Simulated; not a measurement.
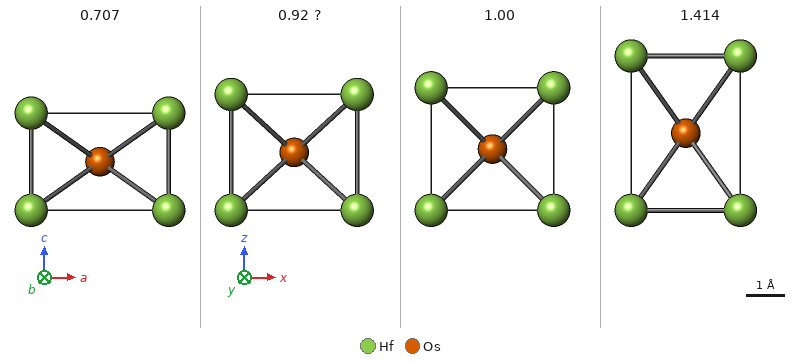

A scan of a crystal of HfOs (Pm-3m): the ratio of the cell's length along z to its lengths across, counted as 1 for the reference, is changed at fixed volume (a tetragonal or Bain path), with the atoms kept at their fractional coordinates. x, y and z are the Cartesian axes of the input. A ball-and-stick model of the cell of the calculation, seen along the b axis.

These are results of an electronic-structure code, DFT PBEsol, scalar-relativistic, plane waves, PAW, not measurements. Set-up: plane-wave cutoff 420 eV; k-point mesh 16 × 16 × 16; occupations gaussian; smearing width 0.15 eV; no spin polarisation. Energies (free energies at the smearing named) are counted from the cell as listed in its source, which wasn't relaxed.

| axial ratio over its reference value | E − E(ref) (meV/atom) |
| --- | --- |
| 0.707 | 820 |
| 0.780 | 564 |
| 0.850 | 273 |
| 0.920 | ? |
| 1.000 | 0 |
| 1.100 | 78 |
| 1.200 | 224 |
| 1.300 | 381 |
| 1.414 | 558 |

> Estimate the missing energy from the other rows, and compare with the calculation.

A straight line between the two neighbours gives 146 meV/atom. A cubic through the four nearest rows (0.780, 0.850, 1.000, 1.100) gives, with Lagrange weights, (−0.2045)(564) + (0.7680)(273) + (0.5345)(0) + (−0.0980)(78) = 87 meV/atom. The calculation gives 73 meV/atom, so the cubic is 14 meV/atom too high and the straight line 73 meV/atom too high, as the curve bends upwards here.

The whole profile:

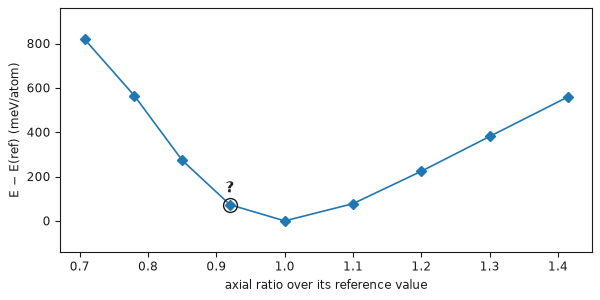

Time and hardware: 9 of the runs behind this (PBEsol single point; inputs of 2 atoms) needed 7.7 to 25 s of wall time each (median 18 s), on one thread of Arm Neoverse V1 or Arm Neoverse V2. Launch command: `dft run input.yaml --threads 1 --pin off --max-ram 2560MiB --backend cpu --events-out ev --progress --plain --runs-dir out`. The hosts were shared, so the times are rough. The program was a development build.
